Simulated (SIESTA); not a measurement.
**Energy of ZrS along an even scaling of the cell**

System: ZrS (Fm-3m, 2 atoms in the cell).
Method: Kohn-Sham DFT of a periodic cell, PBEsol, PseudoDojo 0.4 standard, converted to PSML, no spin polarisation (SIESTA 5.4.2).

The 7 runs differ only in the geometry, by an even scaling of the cell at fixed fractional positions. The structure derives from an entry of the Crystallography Open Database.

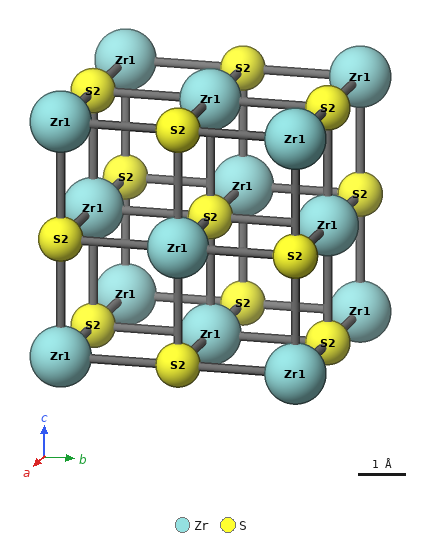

Figure 1. The structure of run 4 (ball-and-stick view of the cell 4 times as large as that of the calculation, set on its symmetry axes, seen slightly off an axis; atoms are numbered from 1 in the order of the input). An atom can appear more than once, as a periodic image.

## Input of run 4
```
SystemName                      ZrS
SystemLabel                     ZrS
NumberOfSpecies                 2
NumberOfAtoms                   2
%block ChemicalSpeciesLabel
  1  40 Zr
  2  16 S
%endblock ChemicalSpeciesLabel

LatticeConstant                 1.0 Ang
%block LatticeVectors
     0.0000000000     2.6250000000     2.6250000000
     2.6250000000     0.0000000000     2.6250000000
     2.6250000000     2.6250000000     0.0000000000
%endblock LatticeVectors
AtomicCoordinatesFormat         Fractional
%block AtomicCoordinatesAndAtomicSpecies
     0.0000000000     0.0000000000     0.0000000000  1  Zr
     0.5000000000     0.5000000000     0.5000000000  2  S
%endblock AtomicCoordinatesAndAtomicSpecies

%block kgrid.MonkhorstPack
    9   0   0  0.0
    0   9   0  0.0
    0   0   9  0.0
%endblock kgrid.MonkhorstPack
XC.Functional                   GGA
XC.Authors                      PBEsol
PAO.BasisSize                   DZP
PAO.EnergyShift                 0.003 Ry
Mesh.Cutoff                     800 Ry
OccupationFunction              FD
ElectronicTemperature           0.05 eV
MaxSCFIterations                120
SCF.MustConverge                false
SCF.Mixer.Method                Pulay
SCF.Mixer.Weight                0.25
SCF.Mixer.History               8
SCF.DM.Tolerance                5.0e-05
SCF.H.Tolerance                 1.0e-03 eV
WriteForces                     true
Charge.Mulliken                 end
%block PAO.Basis
  Zr 5
  n=4 0 2
    3.497 0.000
  n=5 0 2
    8.986 0.000
  n=4 1 2
    4.065 0.000
  n=5 1 1
    8.986
  n=4 2 2
    7.326 0.000
%endblock PAO.Basis
```

Command:
```bash
siesta ZrS.fdf > ZrS.out 2>&1
```

Run 6 differs from it as follows:
```diff
-     0.0000000000     2.6250000000     2.6250000000
-     2.6250000000     0.0000000000     2.6250000000
-     2.6250000000     2.6250000000     0.0000000000
+     0.0000000000     2.6595434350     2.6595434350
+     2.6595434350     0.0000000000     2.6595434350
+     2.6595434350     2.6595434350     0.0000000000
```

## Results, with one run withheld

```tsv
run	volume per atom (Å³)	free energy per atom, from the lowest run given (meV)	pressure (GPa)
1	17.003	6.51	4.58
2	17.364	0.00	1.26
3	17.726	0.54	−1.69
4	18.088	7.43	−4.33
5	18.450	20.00	−6.76
6	18.811	?	?
7	19.173	59.86	−10.76
```

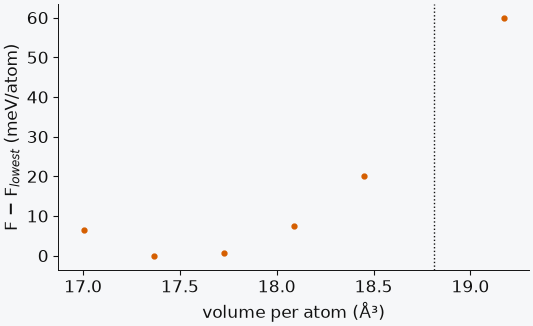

Figure 2. Free energy per atom of the runs given; the dotted line marks run 6.

What should run 6 give?

A cubic polynomial in V^(−2/3) (the Birch–Murnaghan form), fitted to the 6 runs given, misses them by under 0.01 meV per atom. With x = V^(−2/3) − 0.14590 Å⁻², it reads F = 3.9699 − 3833.2 x + 8.0352e+05 x² + 8.2075e+05 x³ (meV per atom). At run 6 it gives 37.62 meV per atom, and the run itself gives 37.68. The slope of the fit gives a pressure −dF/dV of −8.87 GPa there, and the run prints −8.86 GPa. The fit has its minimum at 17.514 Å³ per atom, where V d²F/dV² gives 145 GPa: the bulk modulus at this level, since symmetry fixes the shape and the positions.

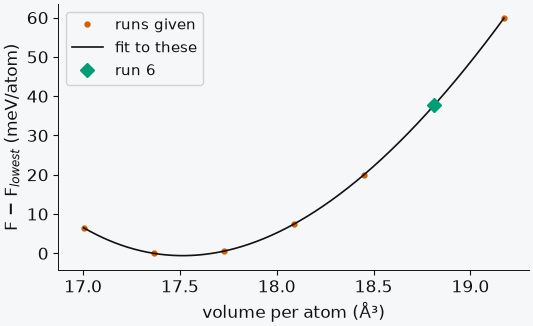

Figure 3. The fit and the withheld run.

## Some lines of the output (run 6)
```
[...]
outcell: Cell volume (Ang**3)        :     37.6228
stepf: Fermi-Dirac step function
siesta: Etot    =     -1678.726810
siesta: FreeEng =     -1678.739100
        iscf     Eharris(eV)        E_KS(eV)     FreeEng(eV)     dDmax    Ef(eV) dHmax(eV)
siesta: E_KS(eV) =            -1679.0754
siesta: E_KS - E_eggbox =     -1679.0754
siesta: Etot    =     -1679.075414
siesta: FreeEng =     -1679.088585
siesta:         Fermi =      -4.515844
siesta: Cell volume =         37.622812 Ang**3
    Orbital volume contribution        =           2.394925 eV
```

Notes: Points of doubt noted for this run: mulliken charges mean little with such far-reaching orbitals. With a small basis of atomic orbitals these values can differ much from converged plane-wave results.

Cost: 7 timed runs behind this (PBEsol single point; inputs of 2 atoms) took 44 to 49 s of wall time each (median 47 s), on one thread of Arm Neoverse V2. The hosts were shared, so the times are rough.
